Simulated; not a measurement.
**Si3NiP4: which order of the moments lies lowest**

Aim: on the cell as deposited in COD of Si3NiP4, held fixed, start PBE from several patterns of moments and compare where they end.

Method: DFT, PBE, plane waves, PAW.

**1. The starting structure**

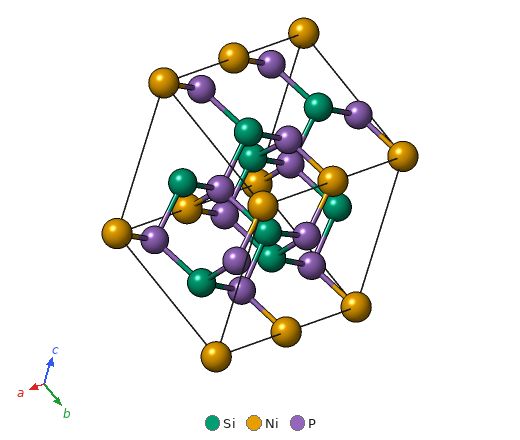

The starting structure, seen slightly off an axis (silicon teal, nickel amber, phosphorus purple). Atoms on the faces are drawn again on the opposite ones.

Coordinates:

```xyz
16
Lattice="-5.1598 5.1598 10.3500 2.5799 -2.5799 5.1750 2.5799 2.5799 -5.1750" Properties=species:S:1:pos:R:3 pbc="T T T"
Si    0.0000    0.0000    5.1750
Si    2.5799    0.0000    2.5875
Si    0.0000    2.5799    2.5875
Ni    0.0000    0.0000    0.0000
P    -1.3271    1.3271    3.9475
P     1.3271    1.3271    6.4025
P     1.3271   -1.3271    3.9475
P     1.2528    1.2528    1.2275
Si   -2.5799    2.5799   10.3500
Si    0.0000    2.5799    7.7625
Si   -2.5799    5.1598    7.7625
Ni   -2.5799    2.5799    5.1750
P    -3.9070    3.9070    9.1225
P    -1.2528    3.9070   11.5775
P    -1.2528    1.2528    9.1225
P    -1.3271    3.8327    6.4025
```

**2. Start: parallel**

Input file input.yaml:

```yaml
crystal:
  lattice:
    - [-5.1598, 5.1598, 10.35]
    - [2.5799, -2.5799, 5.175]
    - [2.5799, 2.5799, -5.175]
  atoms:
    - { symbol: Si, position: [0.25, 0.5, 0.0] }
    - { symbol: Si, position: [0.125, 0.75, 0.5] }
    - { symbol: Si, position: [0.375, 0.25, 0.5] }
    - { symbol: Ni, position: [0.0, 0.0, 0.0], spin: 2.0 }
    - { symbol: P, position: [0.3193, 0.1242, 0.0] }
    - { symbol: P, position: [0.4379, 0.8758, 0.5144] }
    - { symbol: P, position: [0.0621, 0.6386, 0.0] }
    - { symbol: P, position: [0.1807, 0.3614, 0.4856] }
    - { symbol: Si, position: [0.75, 0.5, 0.0] }
    - { symbol: Si, position: [0.625, 0.75, 0.5] }
    - { symbol: Si, position: [0.875, 0.25, 0.5] }
    - { symbol: Ni, position: [0.5, 0.0, 0.0], spin: 2.0 }
    - { symbol: P, position: [0.8193, 0.1242, 0.0] }
    - { symbol: P, position: [0.9379, 0.8758, 0.5144] }
    - { symbol: P, position: [0.5621, 0.6386, 0.0] }
    - { symbol: P, position: [0.6807, 0.3614, 0.4856] }
  symmetry: { tolerance: 0.0003 }
hamiltonian:
  xc: pbe
  pseudopotentials: { kind: paw }
basis:
  ecutwfc: 420
magnetization:
  spin_polarized: true
scf:
  occupations: { method: fermi_dirac, width: 0.05 }
kpoints:
  mp_grid: { grid: [3, 6, 6], shift: [0, 0, 0] }
output:
  forces: true
  stress: true
  eigenvalues: true
```

Started as:

```sh
$ dft run input.yaml --threads 2 --pin off --max-ram 5120MiB --backend cpu --events-out ev --progress --plain --runs-dir out
```

Log, shortened:

```text
[...]
Pseudopotentials: kind: paw
Pseudopotential: Si, paw, valence charge 4, recommended cutoff 420 eV (normal), Si.paw
Pseudopotential: Ni, paw, valence charge 18, recommended cutoff 420 eV (normal), Ni.paw
Pseudopotential: P, paw, valence charge 5, recommended cutoff 420 eV (normal), P.paw
Functional definition: PBE
[...]
Crystal: 16 atoms, lattice volume = 275.554 Å³
Basis set: ecut = 420 eV, 5405 PW (Γ), exchange–correlation on 180×90×90 points (8 copies of the dense FFT grid, shifted against one another)
Bands: 68, of which v1, the nominal top of the filled ones, is band 50 counted from 1 (49 counted from 0)
Symmetry: 4 space group operations
Space group: I-42m (ITA 121), of the structure as read, at distance tolerance 2.0e-3 Å
Magnetic group: BNS 121.327 (UNI 987), of the structure as read, at distance tolerance 2.0e-3 Å
k-points: 34 of 108 (time reversal used)
[...]
Starting moments: Σ|m| = 4 μB on 2 of 16 sites
[...]
SCF iter   1: F=—  HF=-21541.364521 eV  |F-HF|=—  |Δ(HF+E_count)|=         —  Δρ=8.08e-2 (↑6.84e-2 ↓8.08e-2)  dr2=8.82e0  dr2_m=1.25e1  M=0.001 μB ∫|m|=0.852 μB  β_m=0.30  ethr=3.10e-3  ⟨swp⟩=9.2  Hψ=24560  notcnv=0  defer=25
[...]
spin=Collinear: Resta preconditioning applied to the charge; magnetization (m = ρ↑ − ρ↓) channel mixes plain (no charge-response kernel on spin).
[...]
SCF iter  12: F=-21543.883748 eV  HF=-21543.883748 eV  |F-HF|=3.60e-10  |Δ(HF+E_count)|=   1.78e-9  Δρ=2.16e-7 (↑2.16e-7 ↓1.85e-7)  dr2=4.44e-10  dr2_m=8.50e-13  M=0.000 μB ∫|m|=0.000 μB  ethr=2.94e-11  ⟨swp⟩=12.4  Hψ=25029  notcnv=0
[...]
WARN: the starting moments were not kept: the SCF closed with an absolute magnetisation of 1.2e-6 μB, where they sum to 4 μB in size (2 sites). That is at most 0.1 of that sum. Measured as dr2_m measures the in/out step, that magnetisation stands 7.7e-14 eV from none, at or under the [...]
SCF converged after 12 iterations
Magnetization: 0.0000 μB (50.0000 up, 50.0000 down)
Absolute magnetization: 0.0000 μB (∫|ρ↑−ρ↓|, with the PAW one-centre terms)
Spin contamination: 0.0000 ħ² per cell (⟨S²⟩ above its minimum at these occupations)
[...]
Free energy (F): -21543.883748 eV
[...]
E sigma→0 (E₀):  -21543.883089 eV
Entropy (-TS):   -0.001318 eV (-0.082 meV/atom)
Fermi energy:    9.027867 eV
[...]
--- Forces (eV/Å), atoms counted from 1 ---
  atom   1  Si     0.00000001     0.00000000    -0.00000000
  atom   2  Si     0.00000001     0.00000000     0.00000001
  atom   3  Si     0.00000001    -0.00000000    -0.00000001
  atom   4  Ni     0.00000003     0.00000000     0.00000000
  atom   5  P     -0.09201823     0.09201823    -0.02139831
  atom   6  P      0.09201822     0.09201821     0.02139831
  atom   7  P      0.09201822    -0.09201821    -0.02139831
  atom   8  P     -0.09201823    -0.09201823     0.02139831
[...]
--- Stress (GPa, compression-positive) ---
        3.045462      -0.000000      -0.000000
       -0.000000       3.045462      -0.000000
       -0.000000      -0.000000       2.944432
  P = ⅓ Tr σ = 3.0118 GPa (30.118 kbar)
--- Band table (eV; the first three rows and the last of 68) ---
[...]
```

It took 57 s on 2 threads of Intel Xeon 6975P-C (Granite Rapids), shared host; peak memory 1.3 GiB.

**3. Start: signs +−**

Edit input.yaml of step 2 so:

```diff
@@ -17,3 +17,3 @@
     - { symbol: Si, position: [0.875, 0.25, 0.5] }
-    - { symbol: Ni, position: [0.5, 0.0, 0.0], spin: 2.0 }
+    - { symbol: Ni, position: [0.5, 0.0, 0.0], spin: -2.0 }
     - { symbol: P, position: [0.8193, 0.1242, 0.0] }
@@ -38 +38,5 @@
   eigenvalues: true
+  write_density: true
+  write_potential: true
+  elf: true
+  volumetric_format: npy
```

Started as:

```sh
$ dft run input.yaml --threads 2 --pin off --max-ram 5120MiB --backend cpu --events-out ev --progress --plain --runs-dir out
```

Log, shortened:

```text
[...]
[... 5 set-up lines as earlier in the session ...]
[...]
Crystal: 16 atoms, lattice volume = 275.554 Å³
Basis set: ecut = 420 eV, 5405 PW (Γ), exchange–correlation on 180×90×90 points (8 copies of the dense FFT grid, shifted against one another)
Bands: 68, of which v1, the nominal top of the filled ones, is band 50 counted from 1 (49 counted from 0)
Symmetry: 2 space group operations
Space group: C2 (ITA 5), of the structure as read, at distance tolerance 2.0e-3 Å
Magnetic group: BNS 5.16 (UNI 23), of the structure as read, at distance tolerance 2.0e-3 Å
k-points: 34 of 108 (time reversal used)
[...]
Starting moments: Σ|m| = 4 μB on 2 of 16 sites
[...]
WARN: the starting moments were not kept: the SCF closed with an absolute magnetisation of 1.0e-6 μB, where they sum to 4 μB in size (2 sites). That is at most 0.1 of that sum. Measured as dr2_m measures the in/out step, that magnetisation stands 3.9e-13 eV from none, at or under the [...]
SCF converged after 13 iterations
Magnetization: 0.0000 μB (50.0000 up, 50.0000 down)
Absolute magnetization: 0.0000 μB (∫|ρ↑−ρ↓|, with the PAW one-centre terms)
Spin contamination: 0.0000 ħ² per cell (⟨S²⟩ above its minimum at these occupations)
[...]
Free energy (F): -21543.883748 eV
[...]
E sigma→0 (E₀):  -21543.883089 eV
Entropy (-TS):   -0.001318 eV (-0.082 meV/atom)
Fermi energy:    9.027865 eV
[...]
--- Forces (eV/Å), atoms counted from 1 ---
  atom   1  Si     0.00000000     0.00000000    -0.00000000
  atom   2  Si    -0.00000000    -0.00000001     0.00000000
  atom   3  Si    -0.00000000     0.00000001    -0.00000000
  atom   4  Ni    -0.00000001     0.00000000     0.00000000
  atom   5  P     -0.09201805     0.09201806    -0.02139993
  atom   6  P      0.09201806     0.09201805     0.02139993
  atom   7  P      0.09201806    -0.09201805    -0.02139993
  atom   8  P     -0.09201805    -0.09201806     0.02139993
[...]
--- Stress (GPa, compression-positive) ---
        3.045499      -0.000000      -0.000000
       -0.000000       3.045499       0.000000
       -0.000000       0.000000       2.944465
  P = ⅓ Tr σ = 3.0118 GPa (30.118 kbar)
--- Band table (eV; the first three rows and the last of 68) ---
[...]
```

Run time: 2.2 min. Hardware: 2 threads of Intel Xeon 6975P-C (Granite Rapids), shared host; peak memory 1.5 GiB.

**4. Start: no spin**

Edit input.yaml of step 3 so:

```diff
@@ -9,3 +9,3 @@
     - { symbol: Si, position: [0.375, 0.25, 0.5] }
-    - { symbol: Ni, position: [0.0, 0.0, 0.0], spin: 2.0 }
+    - { symbol: Ni, position: [0.0, 0.0, 0.0] }
     - { symbol: P, position: [0.3193, 0.1242, 0.0] }
@@ -17,3 +17,3 @@
     - { symbol: Si, position: [0.875, 0.25, 0.5] }
-    - { symbol: Ni, position: [0.5, 0.0, 0.0], spin: -2.0 }
+    - { symbol: Ni, position: [0.5, 0.0, 0.0] }
     - { symbol: P, position: [0.8193, 0.1242, 0.0] }
@@ -29,3 +29,3 @@
 magnetization:
-  spin_polarized: true
+  spin_polarized: false
 scf:
@@ -38,5 +38 @@
   eigenvalues: true
-  write_density: true
-  write_potential: true
-  elf: true
-  volumetric_format: npy
```

Started as:

```sh
$ dft run input.yaml --threads 2 --pin off --max-ram 5120MiB --backend cpu --events-out ev --progress --plain --runs-dir out
```

Log, shortened:

```text
[...]
[... 5 set-up lines as earlier in the session ...]
[...]
Crystal: 16 atoms, lattice volume = 275.554 Å³
Basis set: ecut = 420 eV, 5405 PW (Γ), exchange–correlation on 180×90×90 points (8 copies of the dense FFT grid, shifted against one another)
Bands: 66, of which v1, the nominal top of the filled ones, is band 50 counted from 1 (49 counted from 0)
[... 2 set-up lines as earlier in the session ...]
k-points: 34 of 108 (time reversal used)
[...]
SCF converged after 9 iterations
Free energy (F): -21543.883748 eV
[...]
E sigma→0 (E₀):  -21543.883089 eV
Entropy (-TS):   -0.001317 eV (-0.082 meV/atom)
Fermi energy:    9.027858 eV
[...]
--- Forces (eV/Å), atoms counted from 1 ---
  atom   1  Si    -0.00000009     0.00000000    -0.00000000
  atom   2  Si     0.00000004    -0.00000006    -0.00000015
  atom   3  Si     0.00000004     0.00000006     0.00000015
  atom   4  Ni     0.00000008     0.00000000     0.00000000
  atom   5  P     -0.09201690     0.09201702    -0.02140411
  atom   6  P      0.09201687     0.09201701     0.02140430
  atom   7  P      0.09201687    -0.09201701    -0.02140430
  atom   8  P     -0.09201690    -0.09201702     0.02140411
[...]
--- Stress (GPa, compression-positive) ---
        3.045555      -0.000000      -0.000000
       -0.000000       3.045555       0.000000
       -0.000000       0.000000       2.944518
  P = ⅓ Tr σ = 3.0119 GPa (30.119 kbar)
--- Band table (eV; the first three rows and the last of 34) ---
[...]
```

Wall time 18 s (2 threads of Intel Xeon 6975P-C (Granite Rapids), shared host); peak memory 0.91 GiB.

**5. The orders side by side**

Signs and moments follow the atoms Ni4, Ni12; moments are those inside the atoms' spheres.

| start | moments at the end (μB) | net moment (μB/cell) | above the lowest (meV/atom) | gap on the mesh (eV) | pressure (GPa) |
| --- | --- | --- | --- | --- | --- |
| parallel | none | 0.00 | 0.0 | 0.33 | 3.0 |
| signs +− | none | 0.00 | 0.0 | 0.33 | 3.0 |
| no spin | none | 0.00 | 0.0 | 0.33 | 3.0 |

**Reading.** All starts end without moments, in one state: at this level and cell the solid isn't magnetic. Only collinear patterns that fit this cell were tried.
